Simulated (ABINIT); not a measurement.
Geometry relaxation of Ge

System: Ge (Cmcm, 2 atoms in the cell).
Method: Kohn-Sham DFT of a periodic cell, PBE with D4, JTH PAW PBE v2.0, no spin polarisation (ABINIT 10.8.3).

The structure derives from a Materials Project entry. The input holds or restrains some coordinates.

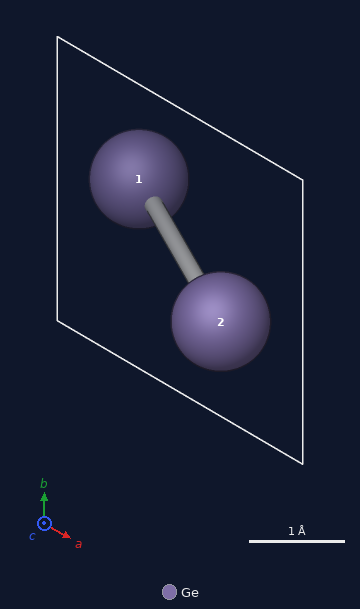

Figure 1. The structure as given in the input (ball-and-stick view of the cell of the calculation, along the c axis; atoms are numbered from 1 in the order of the input). An atom can appear more than once, as a periodic image.

**Input**
```python
import json, os
import numpy as np
from ase.constraints import FixSymmetry
from ase.optimize import BFGS
from ase.filters import FrechetCellFilter
from ase.units import GPa
from ase.calculators.mixing import SumCalculator
from dftd4.ase import DFTD4
from ase.calculators.abinit import Abinit, AbinitProfile
from ase import Atoms

atoms = Atoms(['Ge', 'Ge'],
              cell=[[1.488052925, -2.59468961, 0.0], [1.488052925, 2.59468961, 0.0], [0.0, 0.0, 4.72759579]],
              scaled_positions=[[0.33344663, 0.66655337, 0.25], [0.66655337, 0.33344663, 0.75]],
              pbc=True)

profile = AbinitProfile(command='abinit', pp_paths=[os.path.abspath('pseudos')])
params = dict(
    pps='pawxml', xc='PBE',
    chksymtnons=0,
    tolsym=1e-05,
    ecut=598.6505,
    pawecutdg=1197.301,
    pawxcdev=0,
    kptopt=1,
    ngkpt=[6, 6, 4],
    nshiftk=1,
    shiftk=[0.0, 0.0, 0.0],
    ixc=11,
    nband=18,
    occopt=3,
    tsmear=0.05,
    nstep=100,
    tolvrs=1e-09,
    prtwf=0,
    prtden=0,
    ecutsm=0.5,
)

atoms.calc = SumCalculator([Abinit(profile=profile, directory='run', **params), DFTD4(method='pbe')])
atoms.set_constraint(FixSymmetry(atoms, symprec=1e-4))
opt = BFGS(FrechetCellFilter(atoms), trajectory='opt.traj')
converged = opt.run(fmax=0.02, steps=30)
print('converged', converged)
print('cell (A)', np.round(atoms.cell[:], 5).tolist())
energy = atoms.get_potential_energy()
forces = atoms.get_forces()
stress = atoms.get_stress()
print(f'energy {energy:.6f} eV')
print('forces (eV/A)')
print(np.round(forces, 5))
print('stress (GPa, Voigt, tension positive)', np.round(stress / GPa, 4))
json.dump(dict(energy=energy, forces=forces.tolist(), stress=stress.tolist(), cell=atoms.cell.tolist(), frac=atoms.get_scaled_positions(wrap=False).tolist()), open('results.json', 'w'))
```

**File abinit.in**
```
chksymtnons 0
ecut 598.6505 eV
ecutsm 0.5
ixc 11
kptopt 1
natom 2
nband 18
ngkpt
6 6 4
nshiftk 1
nsppol 1
nstep 100
occopt 3
pawecutdg 1197.301 eV
pawxcdev 0
prtden 0
prtwf 0
shiftk
0.0 0.0 0.0
tolsym 1e-05
tolvrs 1e-09
tsmear 0.05 eV
#Definition of the unit cell
acell
1.00000000000000 1.00000000000000 1.00000000000000 Angstrom
rprim
1.47750809119036 -2.56966045166643 0.00000000000000
1.47750809119036 2.56966045166643 0.00000000000000
0.00000000000000 0.00000000000000 4.83245295426607
chkprim 0 # Allow non-primitive cells
#Definition of the atom types
ntypat 1
znucl 32
#Enumerate different atomic species
typat
 1 1
pseudos "./pseudos/Ge.GGA_PBE-JTH.xml"
#Definition of the atoms
xcart
2.79208564105788 1.61770605561652 2.28300314988861
2.79208564105788 -1.61770605561652 6.84900944966583
chkexit 1 # abinit.exit file in the running directory terminates after the current SCF
```

Machine: 1 thread of Arm Neoverse V1, 24 GiB of memory available, shared host.

Run as:
```bash
python run.py
```

**The program's output**
```
Step          Energy          fmax
BFGS:    0    -5201.766275        0.504864
BFGS:    1    -5201.770371        0.420459
BFGS:    2    -5201.780046        0.021476
BFGS:    3    -5201.779314        0.015310
converged True
cell (A) [[1.47751, -2.56966, 0.0], [1.47751, 2.56966, 0.0], [0.0, 0.0, 4.83245]]
energy -5201.779314 eV
forces (eV/A)
[[ 0.       0.00029 -0.     ]
 [-0.      -0.00029  0.     ]]
stress (GPa, Voigt, tension positive) [-0.1337  0.0143 -0.0398  0.      0.     -0.    ]
```

**Trajectory as extended XYZ (Å, eV, eV/Å), 4 frames, from step=0 to step=3**
```
2
Lattice="1.4881 -2.5947 0.0000 1.4881 2.5947 0.0000 0.0000 0.0000 4.7276" Properties=species:S:1:pos:R:3:forces:R:3 step=0 energy=-5201.76627
Ge    1.4881    0.8643    1.1819    0.0000   0.0006   0.0000
Ge    1.4881   -0.8643    3.5457    0.0000  -0.0006   0.0000
2
Lattice="1.4863 -2.5907 0.0000 1.4863 2.5907 0.0000 0.0000 0.0000 4.7447" Properties=species:S:1:pos:R:3:forces:R:3 step=1 energy=-5201.77037
Ge    1.4863    0.8630    1.1862    0.0000   0.0008   0.0000
Ge    1.4863   -0.8630    3.5585    0.0000  -0.0008   0.0000
2
Lattice="1.4771 -2.5691 0.0000 1.4771 2.5691 0.0000 0.0000 0.0000 4.8348" Properties=species:S:1:pos:R:3:forces:R:3 step=2 energy=-5201.78005
Ge    1.4771    0.8559    1.2087    0.0000   0.0001   0.0000
Ge    1.4771   -0.8559    3.6261    0.0000  -0.0001   0.0000
2
Lattice="1.4775 -2.5697 0.0000 1.4775 2.5697 0.0000 0.0000 0.0000 4.8325" Properties=species:S:1:pos:R:3:forces:R:3 step=3 energy=-5201.77931
Ge    1.4775    0.8561    1.2081    0.0000   0.0003   0.0000
Ge    1.4775   -0.8561    3.6243    0.0000  -0.0003   0.0000
```

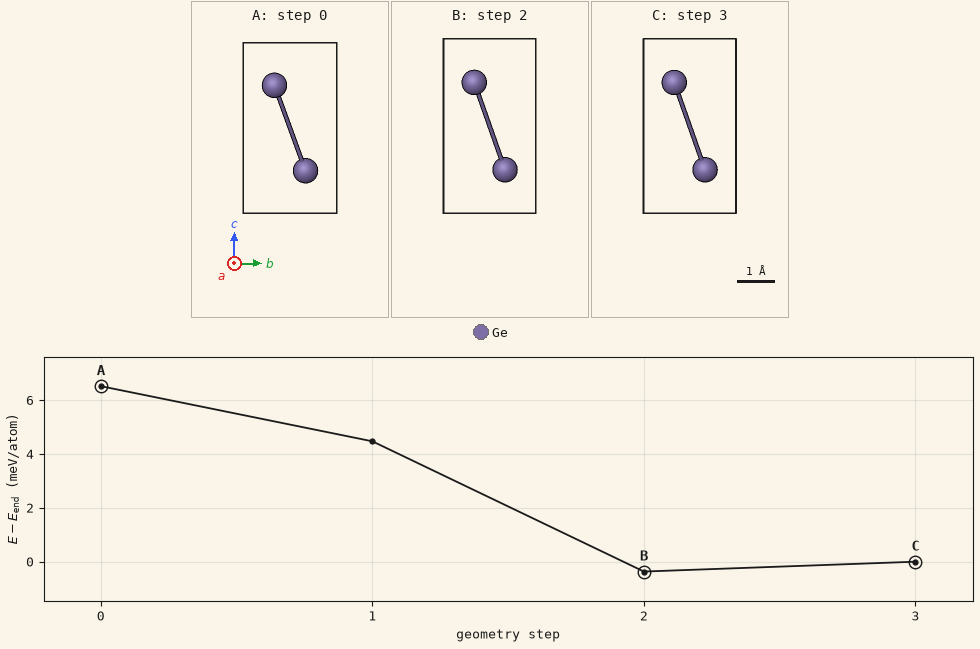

Figure 2. Frames of the restrained relaxation (ball-and-stick view of the cell of the calculation, along the a axis) above the curves, on which the letters mark them (steps are counted from 0).

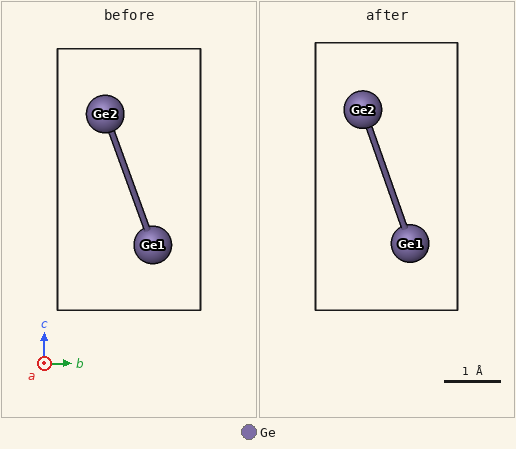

Figure 3. Before (left) and after (right) the restrained relaxation, at one scale (ball-and-stick view of the cell of the calculation, along the a axis). The atoms keep their places relative to the cell (all moves are under 0.005 Å). The drawn cell changes as follows: a = b 2.991 → 2.964 Å (−0.9 %), c 4.728 → 4.832 Å (+2.2 %), γ 120.3° → 120.2°; the volume changes by +0.5 %. Among the contacts that change: Ge1–Ge2 2.924 → 2.959 Å, Ge1–Ge1 2.991 → 2.964 Å. The space group stays Cmcm (No. 63). Over 3 geometry steps the energy falls by 6.5 meV per atom. The largest force component goes from 0.00061 to 0.00028 eV/Å. (Atoms are counted from 1 in the order of the input.)

**Key numbers**

```json
{"quantity": "outcome", "value": "converged under the restraints of the input"}
{"quantity": "space group (tolerance 0.01 Å)", "value": "Cmcm (63)"}
{"quantity": "electrons treated", "value": "28"}
{"quantity": "free energy", "value": "−5201.7800 eV"}
{"quantity": "dispersion energy", "value": "−0.7819 eV"}
{"quantity": "gap on the k-point mesh", "value": "none (metallic)"}
{"quantity": "pressure", "value": "0.05 GPa"}
{"quantity": "final volume", "value": "36.69 Å³"}
{"quantity": "largest force (length of the vector) at the end, held atoms and coordinates included", "value": "under 0.001 eV/Å"}
{"quantity": "final cell", "value": "a = 2.964 Å, b = 2.964 Å, c = 4.832 Å, α = 90.00°, β = 90.00°, γ = 120.20°"}
{"quantity": "wall time", "value": "1.8 min"}
{"quantity": "peak memory", "value": "0.12 GiB"}
```
